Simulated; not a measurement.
# C: a changed input and its effect

System: C (Fd-3m, 2 atoms in the cell).
Method of run 1: DFT PBEsol, scalar-relativistic, plane waves, PAW, no spin polarisation.

The structure derives from an entry of the Crystallography Open Database. Text and figures count atoms from 1; the logs count them from 0 in places.

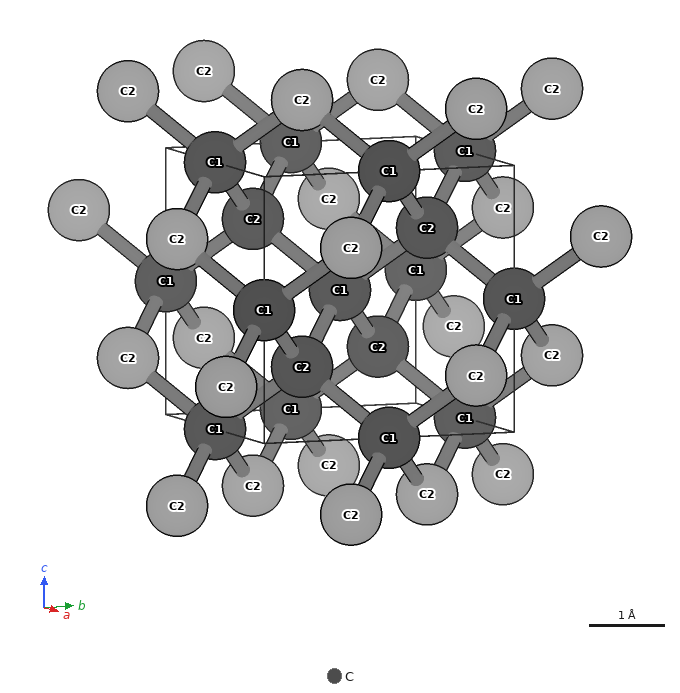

Figure 1. The structure (ball-and-stick view of the cell 4 times as large as that of the calculation, set on its symmetry axes, seen slightly off an axis; neighbours outside the cell are drawn fainter; atoms are numbered from 1 in the order of the input).

### Input file, run 1
```yaml
crystal:
  lattice:
    - [0.0, 1.790854612, 1.790854612]
    - [1.790854612, 0.0, 1.790854612]
    - [1.790854612, 1.790854612, 0.0]
  atoms:
    - { symbol: C, position: [0.5, 0.5, 0.5] }
    - { symbol: C, position: [0.75, 0.75, 0.75] }
basis:
  ecutwfc: 420
kpoints:
  mp_grid: { grid: [12, 12, 12] }
hamiltonian:
  xc: pbesol
scf:
  occupations: { method: gaussian, width: 0.02 }
output:
  forces: true
  stress: true
  eigenvalues: true
```

Hardware: 1 thread of an Arm (aarch64) CPU, shared host.

### Output, shortened to warnings, some set-up lines, iterations and results (run 1)
```
Basis set: ecut = 420 eV, 229 PW (Γ), exchange–correlation on 36×36×36 points (8 copies of the dense FFT grid, shifted against one another)
Symmetry: 48 space group operations
k-points: 72 of 1728
Initial density: superposition of atomic densities (neutral atoms: chi_scale 0, normalization atom), corrected by the library's trained network
[...]
SCF iter   1: F=—  HF=-493.328009 eV  |F-HF|=—  |Δ(HF+E_count)|=         —  Δρ=4.91e-3  dr2=2.32e-3  ethr=1.77e-3  ⟨swp⟩=5.0  Hψ=3745  notcnv=0
SCF iter   2: F=—  HF=-493.327440 eV  |F-HF|=—  |Δ(HF+E_count)|=   5.69e-4  Δρ=1.98e-3  dr2=3.75e-4  ethr=2.90e-5  ⟨swp⟩=2.1  Hψ=1425  notcnv=0
SCF iter   3: F=—  HF=-493.327381 eV  |F-HF|=—  |Δ(HF+E_count)|=   5.89e-5  Δρ=1.94e-4  dr2=2.07e-6  ethr=4.69e-6  ⟨swp⟩=2.0  Hψ=864  notcnv=0
SCF iter   4: F=—  HF=-493.327384 eV  |F-HF|=—  |Δ(HF+E_count)|=   2.60e-6  Δρ=2.82e-5  dr2=5.78e-8  ethr=2.58e-8  ⟨swp⟩=2.0  Hψ=864  notcnv=0
SCF iter   5: F=-493.327384 eV  HF=-493.327384 eV  |F-HF|=1.37e-10  |Δ(HF+E_count)|=   2.16e-8  Δρ=3.75e-6  dr2=5.72e-10  ethr=7.22e-10  ⟨swp⟩=2.0  Hψ=866  notcnv=0
SCF iter   6: F=-493.327384 eV  HF=-493.327384 eV  |F-HF|=1.14e-13  |Δ(HF+E_count)|=  8.84e-11  Δρ=4.03e-8  dr2=4.73e-14  ethr=7.15e-12  ⟨swp⟩=1.0  Hψ=1713  notcnv=0
SCF 1 converged in 6 iterations: F = -493.327384 eV  dr2 = 4.73e-14
SCF converged after 6 iterations
Free energy (F): -493.327384 eV
Harris-Foulkes:  -493.327384 eV  (|F-HF|=1.14e-13)
Internal energy: -493.327384 eV  (E = F + TS)
E sigma→0 (E₀):  -493.327384 eV
Fermi energy:    15.070630 eV
--- Per-component energies (eV) ---
  E_band       = 33.091992
  E_kinetic    = 183.048383
  E_local      = -122.537597  (includes V_loc(G=0)·N_el)
  E_nonlocal   = 53.216738
  E_hartree    = 26.478197
  E_xc         = -96.489339
  E_vxc        = -120.135391  (∫ρ·V_xc dr)
  E_paw        = -190.578877  (= ΣΔE_a)
  E_vpaw       = -13.456559  (= ΣTr[D̂ρ^β])
  E_aug_tail   = 0.000020  (compensation charges beyond the density's cutoff)
  E_ewald      = -346.507110
  E_core_change = 0.042201  (= ΣΔE_core)
  E_smearing   = -0.000000  (= −TS)
  E_closure    = -0.000000  (closes the sum)
  Σ components = -493.327384   (vs F -493.327384, Δ=0.00e0)
--- Forces (eV/Å), atoms counted from 1 ---
  atom   1  C      0.00000000     0.00000000    -0.00000000
  atom   2  C      0.00000000     0.00000000     0.00000000
  max |Σ_I F_I| component: 2.59e-16 eV/Å
--- Stress (GPa, compression-positive) ---
      -10.104463       0.000000      -0.000000
        0.000000     -10.104463       0.000000
        0.000000       0.000000     -10.104463
  P = ⅓ Tr σ = -10.1045 GPa (-101.045 kbar)
```

For run 2 the input was changed thus:
```diff
-    - [0.0, 1.790854612, 1.790854612]
-    - [1.790854612, 0.0, 1.790854612]
-    - [1.790854612, 1.790854612, 0.0]
+    - [0.0, 1.827931498, 1.827931498]
+    - [1.827931498, 0.0, 1.827931498]
+    - [1.827931498, 1.827931498, 0.0]
-  xc: pbesol
+  xc: lda
```

Predict how the results change.

The total energies belong to different methods, so their difference says nothing on which is more stable or more accurate. The gap on the mesh goes from 4.01 to 3.95 eV. The pressure goes from −10.10 to −39.99 GPa. The volume per atom goes from 5.74 to 6.11 Å³. The functional changes from PBEsol to LDA. The number of SCF iterations is the same. The plane waves at Γ go from 229 to 259.

### Output, shortened to warnings, some set-up lines, iterations and results (run 2)
```
Basis set: ecut = 420 eV, 259 PW (Γ)
Symmetry: 48 space group operations
k-points: 72 of 1728
Initial density: superposition of atomic densities (neutral atoms: chi_scale 0, normalization atom), corrected by the library's trained network
[...]
SCF iter   1: F=—  HF=-485.823012 eV  |F-HF|=—  |Δ(HF+E_count)|=         —  Δρ=6.41e-3  dr2=1.63e-3  ethr=1.77e-3  ⟨swp⟩=5.0  Hψ=3721  notcnv=0
SCF iter   2: F=—  HF=-485.822544 eV  |F-HF|=—  |Δ(HF+E_count)|=   4.68e-4  Δρ=2.98e-3  dr2=3.54e-4  ethr=2.03e-5  ⟨swp⟩=1.3  Hψ=1190  notcnv=0
SCF iter   3: F=—  HF=-485.822440 eV  |F-HF|=—  |Δ(HF+E_count)|=   1.04e-4  Δρ=1.29e-4  dr2=1.98e-6  ethr=4.43e-6  ⟨swp⟩=1.3  Hψ=638  notcnv=0
SCF iter   4: F=—  HF=-485.822440 eV  |F-HF|=—  |Δ(HF+E_count)|=   7.44e-8  Δρ=4.52e-5  dr2=1.78e-7  ethr=2.47e-8  ⟨swp⟩=2.0  Hψ=860  notcnv=0
SCF iter   5: F=-485.822440 eV  HF=-485.822440 eV  |F-HF|=4.17e-9  |Δ(HF+E_count)|=   7.62e-8  Δρ=1.02e-5  dr2=7.71e-9  ethr=2.22e-9  ⟨swp⟩=2.0  Hψ=866  notcnv=0
SCF iter   6: F=-485.822440 eV  HF=-485.822440 eV  |F-HF|=3.98e-13  |Δ(HF+E_count)|=   3.10e-9  Δρ=2.02e-7  dr2=1.93e-12  ethr=9.64e-11  ⟨swp⟩=1.0  Hψ=1761  notcnv=0
SCF 1 converged in 6 iterations: F = -485.822440 eV  dr2 = 1.93e-12
SCF converged after 6 iterations
Free energy (F): -485.822440 eV
Harris-Foulkes:  -485.822440 eV  (|F-HF|=3.98e-13)
Internal energy: -485.822440 eV  (E = F + TS)
E sigma→0 (E₀):  -485.822440 eV
Fermi energy:    13.741760 eV
--- Per-component energies (eV) ---
  E_band       = 26.399029
  E_kinetic    = 179.471437
  E_local      = -129.658488  (includes V_loc(G=0)·N_el)
  E_nonlocal   = 54.484133
  E_hartree    = 27.585923
  E_xc         = -95.336083
  E_vxc        = -118.595217  (∫ρ·V_xc dr)
  E_paw        = -183.016323  (= ΣΔE_a)
  E_vpaw       = -14.474714  (= ΣTr[D̂ρ^β])
  E_aug_tail   = 0.000023  (compensation charges beyond the density's cutoff)
  E_ewald      = -339.478726
  E_core_change = 0.125665  (= ΣΔE_core)
  E_smearing   = -0.000000  (= −TS)
  E_closure    = -0.000000  (closes the sum)
  Σ components = -485.822440   (vs F -485.822440, Δ=0.00e0)
--- Forces (eV/Å), atoms counted from 1 ---
  atom   1  C      0.00000000    -0.00000000    -0.00000000
  atom   2  C      0.00000000    -0.00000000    -0.00000000
  max |Σ_I F_I| component: 1.11e-16 eV/Å
--- Stress (GPa, compression-positive) ---
      -39.990303      -0.000000       0.000000
        0.000000     -39.990303       0.000000
       -0.000000      -0.000000     -39.990303
  P = ⅓ Tr σ = -39.9903 GPa (-399.903 kbar)
```

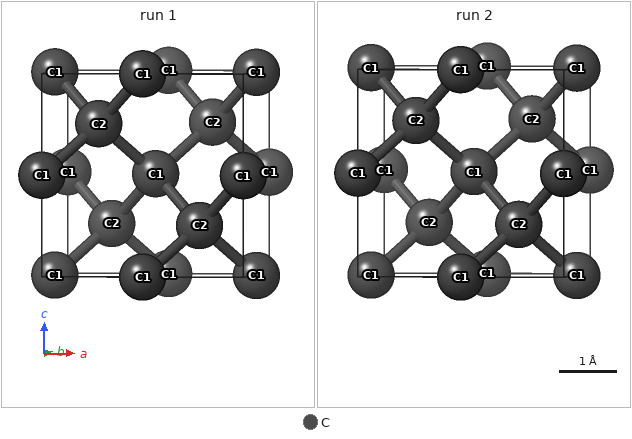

Figure 2. The two input geometries at one scale (ball-and-stick view of the cell 4 times as large as that of the calculation, set on its symmetry axes, seen at an oblique angle). No atom moves by more than 0.005 Å relative to the cell. Cell: a = b = c 3.582 → 3.656 Å (+2.1 %). Volume +6.3 %. Among the contacts that change: C1–C2 1.551 → 1.583 Å.

### The two runs side by side

```csv
quantity,run 1,run 2
outcome,converged,converged
free energy per atom (eV),−246.6637,−242.9112
gap on the mesh (eV),4.01,3.95
pressure (GPa),−10.10,−39.99
volume per atom (Å³),5.74,6.11
largest force (eV/Å),0.000,0.000
SCF iterations,6,6
irreducible k-points,72,72
plane waves at Γ,229,259
```

For run 1: The cell is under a tension of 10.1 GPa at this level, so it is not at its volume of zero pressure. For run 2: The cell is under a tension of 40 GPa at this level, so it is not at its volume of zero pressure.

Wall-clock times with 2 atoms in the input: LDA single point, 0.5 s; PBEsol single point, 0.52 s. They ran on one thread (processor not recorded). Each time covers all that its run computed. The program was a development build.
